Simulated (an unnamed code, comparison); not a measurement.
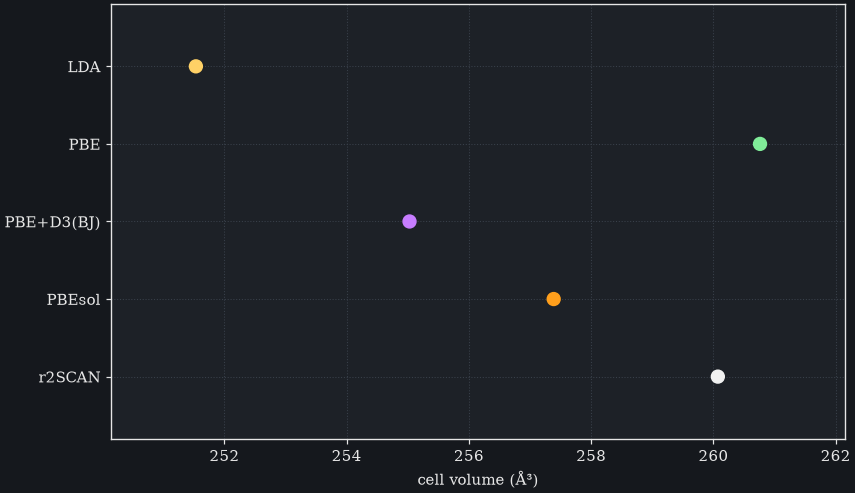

The plot gives the volume of the conventional cell of B (alpha-rhombohedral), space group R-3m (No. 166) by several levels of theory; the measured value is left out.

How it was computed, with the unnamed code: density functional and related methods for the ideal system with static nuclei, beside a published experiment.

| setting | value |
| --- | --- |
| measurement temperature | 90 K |

The measurement: single-crystal X-ray diffraction; crystal grown from Pt-B mixture at high pressure.

Settings: LDA: 420 eV, k mesh 9×9×9, own relaxed cell; PBE: 420 eV, k mesh 9×9×9, own relaxed cell; PBE+D3(BJ): 420 eV, k mesh 9×9×9, own relaxed cell; PBEsol: 420 eV, k mesh 6×6×6, own relaxed cell; r2SCAN: 500 eV, k mesh 9×9×9, own relaxed cell.

Q: What does the experiment give, and which level comes nearest?

A: The measured value is 262.27 ± 0.02 Å³. Nearest: PBE. From nearest to farthest: PBE 260.8 (−0.6 %); r2SCAN 260.1 (−0.8 %); PBEsol 257.4 (−1.9 %); PBE+D3(BJ) 255.0 (−2.8 %); LDA 251.5 (−4.1 %) (values in Å³). All levels lie below the measurement.

Caveats: about the measurement and the calculation: same 36-atom hexagonal cell; measured at 90 K against static nuclei; runs made as convergence tests (coarser mesh, lower cutoff, thinner slab) are left out here.

Notes kept with the whole set of runs made for this paper; some concern runs or levels that aren't shown here:
- The levels marked 'coarse k mesh' or 'cutoff lowered' are unconverged on purpose, to show what the saving costs.

Cost: 11 of the runs behind this (unnamed code; inputs of 12 atoms) needed 0.85 to 20 s of wall time each (median 11 s), on 1 to 4 threads of various AMD EPYC and Arm Neoverse processors. For example: PBEsol single point, 2 s on 4 threads; PBEsol cell relaxation (2 runs), 3 to 11 s each on 4 threads; PBE+D3(BJ) cell relaxation, 13 s on 2 threads; r2SCAN cell relaxation, 20 s on 2 threads. Each time covers all that its run computed. The hosts were shared with other jobs. The unnamed code was a development build.
